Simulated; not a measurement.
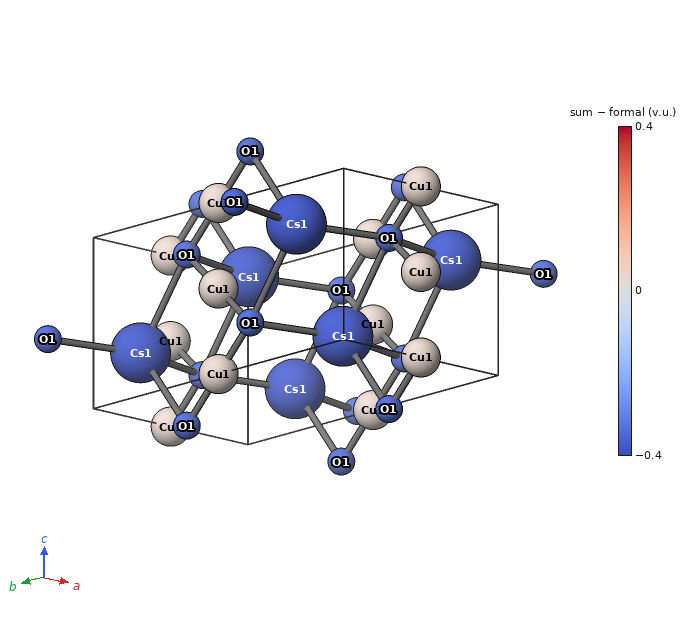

Atoms of CsCuO (Cmcm, No. 63) coloured by their computed bond-valence sum less the size of their formal valence (view from a free direction).

Bond valence s = exp((R0 − d)/b), R0 fitted to published crystal structures with b = 0.37 Å; R0 in Å: Cs+–O 2.387; Cu+–O 1.566.

Origin of the cell: coordinates from a relaxation with the program, DFT, PBEsol, plane waves, PAW.

```
Cs Cu O
1.0
     5.89220    0.00000    0.00000
     0.00000   10.39957    0.00000
     0.00000    0.00000    4.97126
Cs Cu O
4 4 4
Direct
  0.00000 0.81168 0.25000
  0.50000 0.68832 0.75000
  0.50000 0.31168 0.25000
  0.00000 0.18832 0.75000
  0.50000 0.00000 0.50000
  0.50000 0.00000 0.00000
  0.00000 0.50000 0.50000
  0.00000 0.50000 0.00000
  0.50000 0.87319 0.25000
  0.00000 0.62681 0.75000
  0.00000 0.37319 0.25000
  0.50000 0.12681 0.75000
```

Site labels: Cs1 at 0.000, 0.812, 0.250; Cu1 at 0.500, 0.000, 0.500; O1 at 0.500, 0.873, 0.250.

> Give the sums of all sites.

```
site              x, y, z  formal valence  bond-valence sum  difference
 Cs1  0.000, 0.812, 0.250              +1              0.63       -0.37
 Cu1  0.500, 0.000, 0.500              +1              1.03        0.03
  O1  0.500, 0.873, 0.250              −2              1.66       -0.34
```

> Is the structure strained by this measure?

The global instability index (root mean square of the differences over all atoms) is 0.29 v.u.: above 0.2, which by the usual rule of thumb marks a strained structure, or a parameter that doesn't suit the bond.

Run time: the PBEsol relaxation behind this (6 atoms in its input) took 29 s (wall time) on 2 threads of AMD EPYC 7R13 (Zen 3). Launch command: `dft run input.yaml --threads 2 --pin off --max-ram 20275MiB --backend cpu --events-out ev --progress --plain --runs-dir out`. The host was shared, so the time is rough. The program was a development build.
